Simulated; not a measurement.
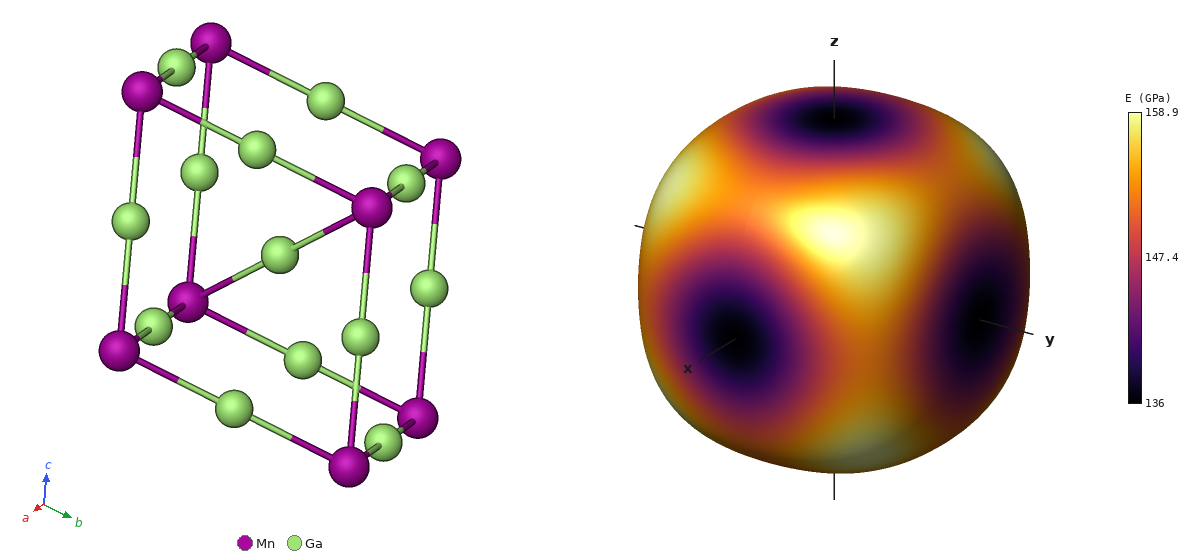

Method: elastic stress-strain coefficients at zero temperature from small strains of the given cell, Voigt order xx yy zz yz xz xy, Cartesian axes of the cell vectors; plane waves with PAW datasets, Γ-centred k mesh. Level: PBE, collinear spin. The state reached is ferromagnetic.

wave cutoff 420 eV; k mesh 10×10×10; occupations Gaussian; smearing width 0.2 eV; ions relaxed; strain amplitude 0.005.

Starting cell:
```yaml
crystal:
  lattice:
    - [-2.79885, 2.79885, 2.79885]
    - [2.79885, -2.79885, 2.79885]
    - [2.79885, 2.79885, -2.79885]
  atoms:
    - { symbol: Mn, position: [0.00000, 0.00000, 0.00000] }
    - { symbol: Ga, position: [0.00000, 0.00000, 0.50000] }
    - { symbol: Ga, position: [0.00000, 0.50000, 0.00000] }
    - { symbol: Ga, position: [0.50000, 0.00000, 0.00000] }
    - { symbol: Ga, position: [0.50000, 0.50000, 0.50000] }
```

Figure. Young's modulus as a surface whose radius and colour give its value in each direction for MnGa₄, space group Im-3m (No. 229). The cell is drawn beside the plot.

Over all directions E runs from 136 to 159 GPa, a ratio of 1.17. E is 136 GPa along x, y and z alike, and 159 GPa along the body diagonal x + y + z. The Hill averages are K = 90 GPa and G = 61 GPa, Poisson's ratio 0.23; K/G = 1.48, below Pugh's empirical 1.75, a sign of brittle behaviour.

Note: metal sensitive to the k mesh.

Cost: the PBE elastic-constant run behind this (5 atoms in its input) took 94 s of wall time on one thread of AMD EPYC 9R45 (Zen 5), with a peak memory of 1.2 GiB. Command: `dft run input.yaml --threads 1 --pin off --max-ram 2560MiB --backend cpu --events-out ev --progress --plain --runs-dir out`. The host was shared with other jobs. The program was a development build.
